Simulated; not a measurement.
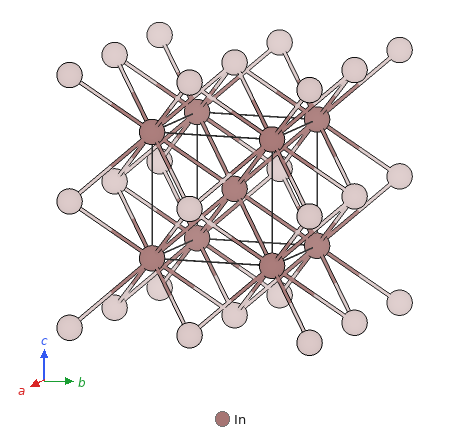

In, body-centred cubic (W type), space group Im-3m (No. 229), a = 3.765 Å, b = 3.765 Å, c = 3.765 Å, α = 90.00°, β = 90.00°, γ = 90.00°. Ball-and-stick drawing of the structure, looking slightly off an axis. The parallelepiped is the conventional unit cell. Neighbours across the faces are drawn wherever a bond reaches them, in fainter colours. This one geometry was run with four functionals. The cell is a structure listed in the Materials Project. This isn't the form of In at room conditions, which is tetragonal.

Alike in all runs: unnamed code; potentials built-in PAW; cutoff 420 eV; k mesh 6 × 6 × 6 on the run's cell of 1 atom; occupations fermi-dirac, width 0.05 eV; no spin polarisation; no spin-orbit coupling. All runs are metallic.

| level | pressure (GPa) |
| --- | --- |
| PBE0 | -0.6 |
| PBEsol | -2.2 |
| LDA | -3.7 |
| HSE06 | ? |

> Fill in the row of HSE06.

Pressure -0.4 GPa. That is the highest pressure of all.

> Order the levels by the equilibrium volume that these pressures point to, smallest first.

LDA (-3.7 GPa), PBEsol (-2.2 GPa), PBE0 (-0.6 GPa), HSE06 (-0.4 GPa). A higher pressure at one volume points to a larger equilibrium volume, as long as the bulk moduli are alike; rows a few tenths of a GPa apart can't be told apart.

Notes on single rows: PBE0 and HSE06: the k mesh is coarse (spacing up to 0.39 Å⁻¹), so the values aren't converged, least of all with exact exchange; PBE0, PBEsol, LDA and HSE06: the k mesh is coarse (spacing up to 0.39 Å⁻¹), so the values aren't converged.

Caveat: rows whose functional differs from that of their potentials carry a shift in pressure and volume, which can reorder them.

Time and hardware: 4 timed runs behind this took 0.55 to 7.9 s of wall time each, on 2 threads of Arm Neoverse V2. Launch command: `dft run input.yaml --threads 2 --pin off --max-ram 5632MiB --backend cpu --events-out ev --progress --plain --runs-dir out`. The hosts were shared, so the times are rough. The program was a development build.
